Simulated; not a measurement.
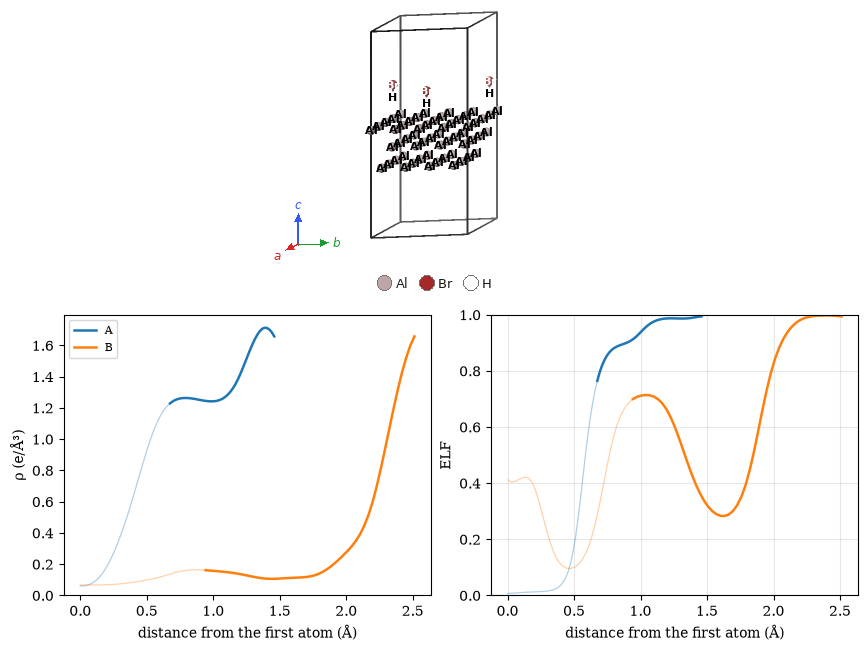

Figure. Al24HBr (slab). Valence charge density (pseudo) and ELF along straight lines between neighbouring atoms. Thin, pale parts lie inside the atomic spheres. The structure is drawn too.

Theory: DFT PBE, scalar-relativistic, plane waves, PAW.

In a PAW calculation such maps are meaningful between the atoms, not at the nuclei.

Al24HBr (slab), 52 atoms, a = 11.43 Å, b = 11.43 Å, c = 24.19 Å, α = 90.00°, β = 90.00°, γ = 120.00°.

**Which curve belongs to which contact (Al–H and Br–H)? The first atom named is at distance zero.**

Curve A: Br–H (1.46 Å): the density is about 1.3 e/Å³ at the midpoint; the ELF climbs to about 1 towards the hydrogen, as it does in any bond to H; an ordinary covalent bond to hydrogen. Curve B: Al–H (2.51 Å): ρ at the midpoint is about 0.13 e/Å³; the ELF climbs to about 1 towards the hydrogen.

Cost: the PBE relaxation behind this (52 atoms in its input) took 6 min on 4 threads of Intel Xeon at 2.5 GHz (Skylake/Cascade Lake), with a peak memory of 5.9 GiB. The host was shared, so the time is rough. The program was a development build.
